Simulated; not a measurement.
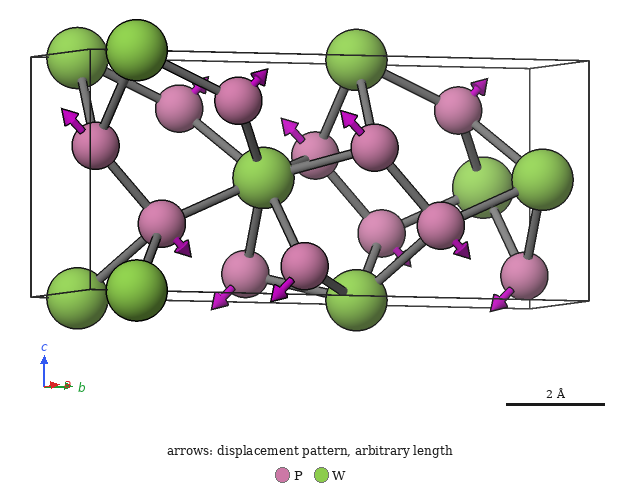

One vibrational mode of crystalline P2W at the zone centre. The purple arrows give the relative displacements of the atoms. The picture is a ball-and-stick view of the conventional cell (2 times the calculation's cell), seen from a free direction. Lengths and directions refer to the drawn axes.

The calculation used DFT LDA, scalar-relativistic, plane waves, PAW.

The input:
```yaml
crystal:
  lattice:
    - [1.5670948881, -5.5409345272, 0.0]
    - [1.5670948881, 5.5409345272, 0.0]
    - [0.0, 0.0, 4.9300198165]
  atoms:
    - { symbol: P, position: [0.5701044708, 0.4298955292, 0.1174682806] }
    - { symbol: P, position: [0.4298955292, 0.5701044708, 0.6174682806] }
    - { symbol: P, position: [0.7029775419, 0.2970224581, 0.7994702688] }
    - { symbol: P, position: [0.2970224581, 0.7029775419, 0.2994702688] }
    - { symbol: W, position: [0.9068059079, 0.0931940921, 6.14506e-05] }
    - { symbol: W, position: [0.0931940921, 0.9068059079, 0.5000614506] }
basis:
  ecutwfc: 420
kpoints:
  mp_grid: { grid: [12, 12, 8] }
hamiltonian:
  xc: lda
scf:
  occupations: { method: fermi_dirac, width: 0.15 }
output:
  eigenvalues: true
phonons:
  method: dfpt
  eigenvectors: true
```

Launched with:
```bash
dft run input.yaml --threads 2 --pin off --max-ram 6144MiB --backend cpu --events-out ev --progress --plain --runs-dir out
```

The frequencies depend somewhat on the k-mesh and the smearing.

Describe the mode and give its frequency.

This is the B₂ mode at 541 cm⁻¹, the highest optical level, infrared- and Raman-active by symmetry. The W atoms hardly move; it stretches short P–P bonds (2.15 Å). In this calculation the crystal has no gap, so free carriers would screen its infrared response.

Run time: a run of the LDA phonon calculation behind this needed 5.1 min (wall time) on 2 threads of Intel Xeon 6975P-C (Granite Rapids), with a peak memory of 2.9 GiB. The host was shared with other jobs. The program was a development build.
